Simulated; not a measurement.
## Two runs on AlN

System: AlN (Pna2₁, 8 atoms in the cell).
Method of run 1: DFT PBE, scalar-relativistic, plane waves, PAW, PAW set soft_1, no spin polarisation.

The structure derives from a Materials Project entry. Text and figures count atoms from 1; the logs count them from 0 in places.

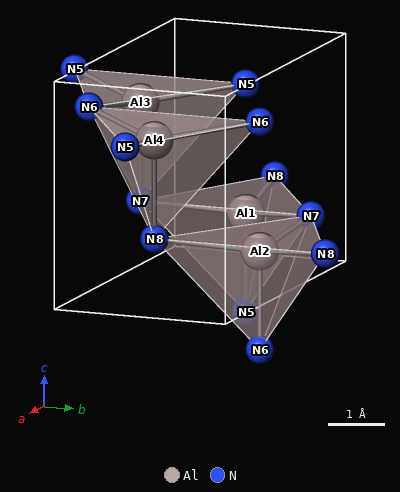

Fig. 1: The structure (polyhedral view of the cell of the calculation, set on other vectors, seen slightly off an axis; polyhedra are completed across the faces of the cell; atoms are numbered from 1 in the order of the input).

## The input, run 1
```yaml
crystal:
  lattice:
    - [-3.3134793387, 0.0, 0.0]
    - [0.0, 0.0, -4.18759024]
    - [0.0, -5.7391145645, 0.0]
  atoms:
    - { symbol: Al, position: [0.5333184513, 0.2269417053, 0.1666666667] }
    - { symbol: Al, position: [-0.0333184513, 0.2269417053, 0.6666666667] }
    - { symbol: Al, position: [0.0333184513, 0.7269417053, 0.3333333333] }
    - { symbol: Al, position: [0.4666815487, 0.7269417053, 0.8333333333] }
    - { symbol: "N", position: [0.5321024605, 0.7944169533, 0.1666666667] }
    - { symbol: "N", position: [-0.0321024605, 0.7944169533, 0.6666666667] }
    - { symbol: "N", position: [0.0321024605, 0.2944169533, 0.3333333333] }
    - { symbol: "N", position: [0.4678975395, 0.2944169533, 0.8333333333] }
basis:
  ecutwfc: 520.0
kpoints:
  mp_grid: { grid: [8, 6, 4] }
hamiltonian:
  xc: pbe
  pseudopotentials: { kind: paw, paw: { folder: soft_1 } }
scf:
  occupations: { method: gaussian, width: 0.05 }
output:
  forces: true
  stress: true
  eigenvalues: true
```

Launched with:
```bash
dft run input.yaml --threads 2 --pin off --max-ram 4096MiB --backend cpu --events-out ev --progress --plain --runs-dir out
```

Hardware: 2 threads of Arm Neoverse N1, 98 GiB of memory available, shared host.

## Output, shortened to warnings, some set-up lines, iterations and results (run 1)
```
Basis set: ecut = 520 eV, 2115 PW (Γ), exchange–correlation on 50×64×90 points (8 copies of the dense FFT grid, shifted against one another)
Symmetry: 4 space group operations
k-points: 60 of 192 (time reversal used)
Initial density: superposition of atomic densities (chi_scale 0.1, normalization cell, long waves kept (reshape's long-wave potential 0.00 eV rms))
[...]
SCF iter   1: F=—  HF=-3701.513496 eV  |F-HF|=—  |Δ(HF+E_count)|=         —  Δρ=1.42e-1  dr2=1.96e1  ethr=3.10e-3  ⟨swp⟩=7.0  Hψ=7561  notcnv=0
SCF iter   2: F=—  HF=-3695.696725 eV  |F-HF|=—  |Δ(HF+E_count)|=    5.82e0  Δρ=3.63e-2  dr2=8.30e-1  ethr=3.10e-3  ⟨swp⟩=3.0  Hψ=3381  notcnv=0  defer=223
SCF iter   3: F=—  HF=-3695.488039 eV  |F-HF|=—  |Δ(HF+E_count)|=   2.09e-1  Δρ=1.37e-2  dr2=8.73e-2  ethr=2.59e-3  ⟨swp⟩=1.5  Hψ=1938  notcnv=0  defer=223
SCF iter   4: F=—  HF=-3695.475091 eV  |F-HF|=—  |Δ(HF+E_count)|=   1.29e-2  Δρ=5.53e-4  dr2=1.07e-4  ethr=2.73e-4  ⟨swp⟩=2.3  Hψ=1645  notcnv=0  defer=223
SCF iter   5: F=—  HF=-3695.475180 eV  |F-HF|=—  |Δ(HF+E_count)|=   8.94e-5  Δρ=9.62e-5  dr2=3.35e-6  ethr=3.33e-7  ⟨swp⟩=2.0  Hψ=2151  notcnv=0  defer=103
SCF iter   6: F=—  HF=-3695.474915 eV  |F-HF|=—  |Δ(HF+E_count)|=   2.65e-4  Δρ=1.52e-5  dr2=8.39e-8  ethr=3.13e-10  ⟨swp⟩=9.5  Hψ=7408  notcnv=0
SCF iter   7: F=-3695.474915 eV  HF=-3695.474915 eV  |F-HF|=8.39e-10  |Δ(HF+E_count)|=   2.21e-8  Δρ=1.86e-6  dr2=1.84e-9  ethr=2.62e-10  ⟨swp⟩=1.3  Hψ=3778  notcnv=0
SCF 1 converged in 7 iterations: F = -3695.474915 eV  dr2 = 1.84e-9
SCF converged after 7 iterations
Free energy (F): -3695.474915 eV
Harris-Foulkes:  -3695.474915 eV  (|F-HF|=8.39e-10)
Internal energy: -3695.474915 eV  (E = F + TS)
E sigma→0 (E₀):  -3695.474915 eV
Fermi energy:    10.320296 eV
--- Per-component energies (eV) ---
  E_band       = 79.251533
  E_kinetic    = 632.929254
  E_local      = -826.120723  (includes V_loc(G=0)·N_el)
  E_nonlocal   = 177.349345
  E_hartree    = 311.083110
  E_xc         = -398.110490
  E_vxc        = -430.636070  (∫ρ·V_xc dr)
  E_paw        = -2391.411573  (= ΣΔE_a)
  E_vpaw       = -96.436116  (= ΣTr[D̂ρ^β])
  E_aug_tail   = -0.000099  (compensation charges beyond the density's cutoff)
  E_ewald      = -1201.193740
  E_smearing   = -0.000000  (= −TS)
  E_closure    = -0.000000  (closes the sum)
  Σ components = -3695.474915   (vs F -3695.474915, Δ=0.00e0)
--- Forces (eV/Å), atoms counted from 1 ---
  atom   1  Al     0.34297787     0.08368768    -1.57004181
  atom   2  Al    -0.34297787     0.08368768    -1.57004181
  atom   3  Al     0.34297787    -0.08368768    -1.57004181
  atom   4  Al    -0.34297787    -0.08368768    -1.57004181
  atom   5  N      0.20379591     0.10672197     1.57004908
  atom   6  N     -0.20379591     0.10672197     1.57004908
  atom   7  N      0.20379591    -0.10672197     1.57004908
  atom   8  N     -0.20379591    -0.10672197     1.57004908
  max |Σ_I F_I| component: 2.91e-5 eV/Å
--- Stress (GPa, compression-positive) ---
       -5.178415       0.000000      -0.000000
        0.000000      -4.512684       0.000000
       -0.000000       0.000000      30.854940
  P = ⅓ Tr σ = 7.0546 GPa (70.546 kbar)
```

The input of run 2 differs as follows (lines with − go, lines with + come):
```diff
-    - { symbol: Al, position: [0.5333184513, 0.2269417053, 0.1666666667] }
-    - { symbol: Al, position: [-0.0333184513, 0.2269417053, 0.6666666667] }
-    - { symbol: Al, position: [0.0333184513, 0.7269417053, 0.3333333333] }
-    - { symbol: Al, position: [0.4666815487, 0.7269417053, 0.8333333333] }
-    - { symbol: "N", position: [0.5321024605, 0.7944169533, 0.1666666667] }
-    - { symbol: "N", position: [-0.0321024605, 0.7944169533, 0.6666666667] }
-    - { symbol: "N", position: [0.0321024605, 0.2944169533, 0.3333333333] }
-    - { symbol: "N", position: [0.4678975395, 0.2944169533, 0.8333333333] }
-basis:
-  ecutwfc: 520.0
+    - { symbol: Al, position: [0.5444246017, 0.2192556071, 0.1666666667] }
+    - { symbol: Al, position: [-0.0444246017, 0.2192556071, 0.6666666667] }
+    - { symbol: Al, position: [0.0444246017, 0.7192556071, 0.3333333333] }
+    - { symbol: Al, position: [0.4555753983, 0.7192556071, 0.8333333333] }
+    - { symbol: "N", position: [0.5428032807, 0.8092226044, 0.1666666667] }
+    - { symbol: "N", position: [-0.0428032807, 0.8092226044, 0.6666666667] }
+    - { symbol: "N", position: [0.0428032807, 0.3092226044, 0.3333333333] }
+    - { symbol: "N", position: [0.4571967193, 0.3092226044, 0.8333333333] }
+  initial_density: { chi_scale: 0.1 }
```

What does this change do to the results?

With the same functional and potentials, run 2 lies 126.5 meV per atom higher (other lines of the input change too). The gap on the mesh goes from 3.54 to 3.71 eV. The pressure goes from 7.05 to 14.11 GPa. The largest force goes from 1.609 to 3.471 eV/Å. The number of SCF iterations is the same. The plane waves at Γ go from 2115 to 1537. On the same kind of shared host run 2 took about 0.69 times as long.

## Output, shortened to warnings, some set-up lines, iterations and results (run 2)
```
Basis set: ecut = 420 eV, 1537 PW (Γ), exchange–correlation on 48×60×80 points (8 copies of the dense FFT grid, shifted against one another)
Symmetry: 4 space group operations
k-points: 60 of 192 (time reversal used)
Initial density: superposition of atomic densities (chi_scale 0.1, normalization cell, long waves kept (reshape's long-wave potential 0.00 eV rms))
[...]
SCF iter   1: F=—  HF=-3701.073148 eV  |F-HF|=—  |Δ(HF+E_count)|=         —  Δρ=1.49e-1  dr2=2.12e1  ethr=3.10e-3  ⟨swp⟩=7.0  Hψ=7658  notcnv=0  defer=3
SCF iter   2: F=—  HF=-3694.714709 eV  |F-HF|=—  |Δ(HF+E_count)|=    6.36e0  Δρ=3.77e-2  dr2=9.10e-1  ethr=3.10e-3  ⟨swp⟩=3.1  Hψ=3423  notcnv=0  defer=223
SCF iter   3: F=—  HF=-3694.475885 eV  |F-HF|=—  |Δ(HF+E_count)|=   2.39e-1  Δρ=1.39e-2  dr2=8.74e-2  ethr=2.84e-3  ⟨swp⟩=1.5  Hψ=1960  notcnv=0  defer=223
SCF iter   4: F=—  HF=-3694.462410 eV  |F-HF|=—  |Δ(HF+E_count)|=   1.35e-2  Δρ=6.07e-4  dr2=1.35e-4  ethr=2.73e-4  ⟨swp⟩=2.2  Hψ=1640  notcnv=0  defer=223
SCF iter   5: F=—  HF=-3694.462520 eV  |F-HF|=—  |Δ(HF+E_count)|=   1.10e-4  Δρ=1.15e-4  dr2=5.01e-6  ethr=4.21e-7  ⟨swp⟩=2.1  Hψ=2147  notcnv=0  defer=103
SCF iter   6: F=—  HF=-3694.462611 eV  |F-HF|=—  |Δ(HF+E_count)|=   9.09e-5  Δρ=1.65e-5  dr2=7.56e-8  ethr=3.13e-10  ⟨swp⟩=9.5  Hψ=7232  notcnv=0
SCF iter   7: F=-3694.462611 eV  HF=-3694.462611 eV  |F-HF|=4.64e-10  |Δ(HF+E_count)|=   1.92e-8  Δρ=1.53e-6  dr2=9.43e-10  ethr=2.36e-10  ⟨swp⟩=1.8  Hψ=3974  notcnv=0
SCF 1 converged in 7 iterations: F = -3694.462611 eV  dr2 = 9.43e-10
SCF converged after 7 iterations
Free energy (F): -3694.462611 eV
Harris-Foulkes:  -3694.462611 eV  (|F-HF|=4.64e-10)
Internal energy: -3694.462611 eV  (E = F + TS)
E sigma→0 (E₀):  -3694.462611 eV
Fermi energy:    10.128715 eV
--- Per-component energies (eV) ---
  E_band       = 78.242207
  E_kinetic    = 635.899383
  E_local      = -836.518261  (includes V_loc(G=0)·N_el)
  E_nonlocal   = 178.940295
  E_hartree    = 314.292122
  E_xc         = -398.727962
  E_vxc        = -431.321088  (∫ρ·V_xc dr)
  E_paw        = -2392.291428  (= ΣΔE_a)
  E_vpaw       = -97.345799  (= ΣTr[D̂ρ^β])
  E_aug_tail   = 0.003603  (compensation charges beyond the density's cutoff)
  E_ewald      = -1196.060363
  E_smearing   = -0.000000  (= −TS)
  E_closure    = -0.000000  (closes the sum)
  Σ components = -3694.462611   (vs F -3694.462611, Δ=0.00e0)
--- Forces (eV/Å), atoms counted from 1 ---
  atom   1  Al     0.46156470     0.11926631    -3.43805244
  atom   2  Al    -0.46156470     0.11926631    -3.43805244
  atom   3  Al     0.46156470    -0.11926631    -3.43805244
  atom   4  Al    -0.46156470    -0.11926631    -3.43805244
  atom   5  N      0.30311082     0.16077688     3.43805882
  atom   6  N     -0.30311082     0.16077688     3.43805882
  atom   7  N      0.30311082    -0.16077688     3.43805882
  atom   8  N     -0.30311082    -0.16077688     3.43805882
  max |Σ_I F_I| component: 2.55e-5 eV/Å
--- Stress (GPa, compression-positive) ---
       -8.790056       0.000000      -0.000000
        0.000000      -7.217223       0.000000
       -0.000000       0.000000      58.328543
  P = ⅓ Tr σ = 14.1071 GPa (141.071 kbar)
```

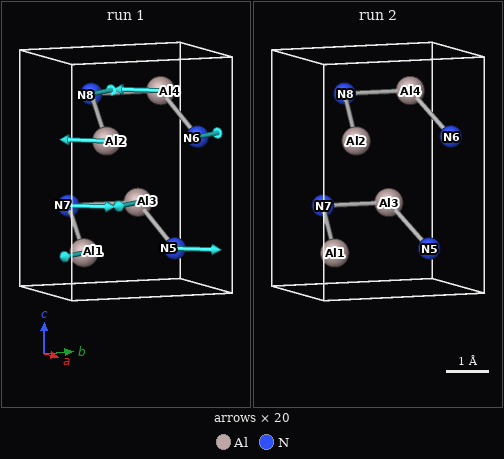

Fig. 2: The two input geometries at one scale (ball-and-stick view of the cell of the calculation, seen slightly off an axis). The teal arrows on the first give the shifts of the atoms relative to the cell, with their mean removed, magnified 20 times. The largest moves, 0.060 Å, are those of Al1, Al2, Al3 and Al4. Largest moves by element: Al 0.060 Å, N 0.059 Å. (The mean shift of all atoms is removed.) The cell doesn't change. Among the contacts that change: Al1–N5 1.811 → 1.717 Å, Al1–N8 1.946 → 1.971 Å, Al1–N7 1.937 → 1.954 Å.

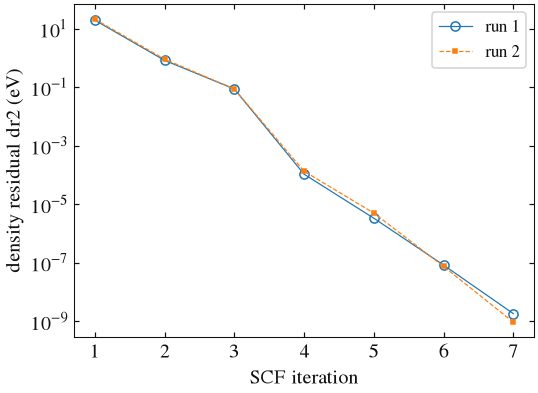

Fig. 3: Convergence of the two runs: density residual dr2 against the SCF iteration. Run 1 takes 7 iterations in all, and run 2 takes 7.

## The two runs side by side

```tsv
quantity	run 1	run 2
outcome	converged	converged
free energy per atom (eV)	−461.9344	−461.8078
gap on the mesh (eV)	3.54	3.71
pressure (GPa)	7.05	14.11
largest force (eV/Å)	1.609	3.471
SCF iterations	7	7
irreducible k-points	60	60
plane waves at Γ	2115	1537
wall time (shared host)	14 s	9.5 s
```
